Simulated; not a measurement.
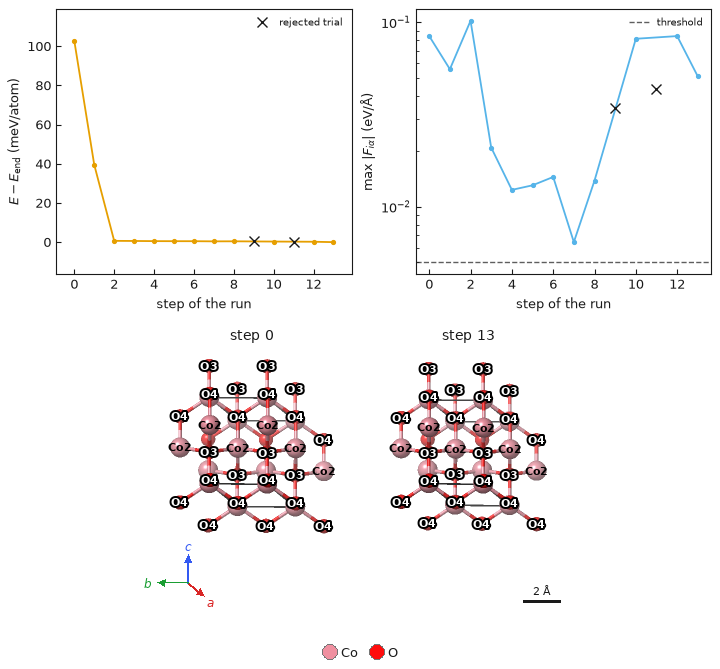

First and last geometry of a relaxation of a crystal of CoO (set up in P6_3mc), with the history of the run. The picture is a ball-and-stick view of the cell of the calculation, seen from a free direction.

Case: relaxed again under DFT LDA, scalar-relativistic, plane waves, PAW.

Level of theory: DFT LDA, scalar-relativistic, plane waves, PAW. (plane-wave cutoff 420 eV; k-point mesh 12 × 12 × 8; occupations gaussian; smearing width 0.01 eV; collinear spin; cell and atoms relaxed; force threshold 0.005 eV/Å; at most 50 steps)

Did the run converge, and what did it change?

Answer. The run was cut off at its time limit before the relaxation converged, so the last structure is only a point on the way. A Co atom moves most relative to the cell: 0.010 Å along −c. By element the largest moves are Co 0.010 Å, O 0.010 Å. The drawn cell changes as follows: a = b 3.167 → 2.979 Å (−6.0 %), c 5.289 → 5.147 Å (−2.7 %); the volume changes by −13.9 %. Among the contacts that change: Co–O 1.971 → 1.863 Å, Co–O 1.908 → 1.866 Å. The space group (tolerance 0.01 Å) goes from P6_3mc (No. 186) to P3m1 (No. 156). The energy falls by 103 meV per atom in 11 accepted moves (13 points after the start). Largest force component: 0.084 eV/Å at the start, 0.051 eV/Å at the end. The pressure goes from −17.54 to 0.45 GPa. The line search rejected the trial steps at points 9, 11 of the run, counted from 0. Cost: 8.8 min on 1 thread of Intel(R) Xeon(R) 6975P-C (Granite Rapids), on a shared host, peak memory 0.6 GiB.

```json
{"step": "0", "E − E(0), meV/atom": "0.00", "largest force component, eV/Å": "0.0843", "pressure, GPa": "-17.54", "volume, Å³/atom": "11.487", "note": ""}
{"step": "1", "E − E(0), meV/atom": "-63.24", "largest force component, eV/Å": "0.0557", "pressure, GPa": "-11.12", "volume, Å³/atom": "10.831", "note": ""}
{"step": "2", "E − E(0), meV/atom": "-102.06", "largest force component, eV/Å": "0.1020", "pressure, GPa": "1.51", "volume, Å³/atom": "9.825", "note": ""}
{"step": "3", "E − E(0), meV/atom": "-102.12", "largest force component, eV/Å": "0.0209", "pressure, GPa": "-0.17", "volume, Å³/atom": "9.912", "note": ""}
{"step": "4", "E − E(0), meV/atom": "-102.20", "largest force component, eV/Å": "0.0123", "pressure, GPa": "-0.04", "volume, Å³/atom": "9.902", "note": ""}
{"step": "5", "E − E(0), meV/atom": "-102.23", "largest force component, eV/Å": "0.0131", "pressure, GPa": "0.01", "volume, Å³/atom": "9.900", "note": ""}
{"step": "6", "E − E(0), meV/atom": "-102.24", "largest force component, eV/Å": "0.0145", "pressure, GPa": "0.02", "volume, Å³/atom": "9.900", "note": ""}
{"step": "7", "E − E(0), meV/atom": "-102.32", "largest force component, eV/Å": "0.0064", "pressure, GPa": "0.15", "volume, Å³/atom": "9.899", "note": ""}
{"step": "8", "E − E(0), meV/atom": "-102.30", "largest force component, eV/Å": "0.0139", "pressure, GPa": "-0.20", "volume, Å³/atom": "9.919", "note": ""}
{"step": "9", "E − E(0), meV/atom": "-102.27", "largest force component, eV/Å": "0.0342", "pressure, GPa": "-0.14", "volume, Å³/atom": "9.918", "note": "rejected"}
{"step": "10", "E − E(0), meV/atom": "-102.42", "largest force component, eV/Å": "0.0815", "pressure, GPa": "0.14", "volume, Å³/atom": "9.909", "note": ""}
{"step": "11", "E − E(0), meV/atom": "-102.54", "largest force component, eV/Å": "0.0435", "pressure, GPa": "0.44", "volume, Å³/atom": "9.885", "note": "rejected"}
{"step": "12", "E − E(0), meV/atom": "-102.52", "largest force component, eV/Å": "0.0843", "pressure, GPa": "0.28", "volume, Å³/atom": "9.901", "note": ""}
{"step": "13", "E − E(0), meV/atom": "-102.72", "largest force component, eV/Å": "0.0509", "pressure, GPa": "0.45", "volume, Å³/atom": "9.887", "note": ""}
```
